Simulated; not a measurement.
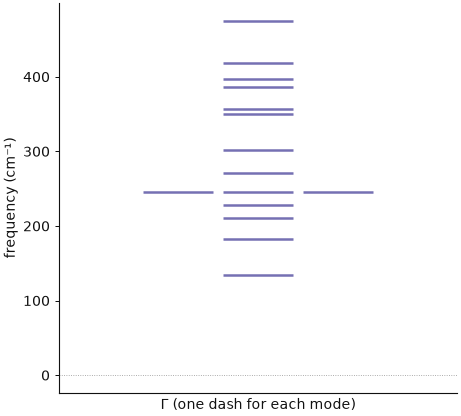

The plot gives the computed zone-centre optical phonon frequencies (the three acoustic modes are left out).

How it was computed, with an electronic-structure code: harmonic phonon frequencies at the zone centre with atoms at rest in the given cell, without the long-range term of polar modes, the three translations left out, imaginary frequencies are negative; plane waves with PAW datasets, Γ-centred k mesh. Level: LDA, no spin polarisation.

### For which of these solids was it computed?
A. ScPt₃, Pm-3m (No. 221), 15.1 Å³/atom
B. Al₂Ru, Fddd (No. 70), 13.4 Å³/atom
C. AlGa₃N₄, P-43m (No. 215), 10.8 Å³/atom

B, Al₂Ru: modes from 134.9 to 475.2 cm⁻¹. The others give: ScPt₃, modes from 128.3 to 237.5 cm⁻¹; AlGa₃N₄, modes from 194.1 to 708.7 cm⁻¹.

For Al₂Ru, limits of the calculation: a crossing between the sampled k points may be missed.

For AlGa₃N₄, limits of the calculation: response not fully shown to be converged on the k mesh.

For ScPt₃, limits of the calculation: metal sensitive to the k mesh.

Timing: 3 timed runs behind this (LDA phonon) took 2.2 to 4.8 min of wall time each, on 1 to 2 threads of various Arm Neoverse and Intel Xeon processors. The hosts were shared, so the times are rough. The program was a development build.
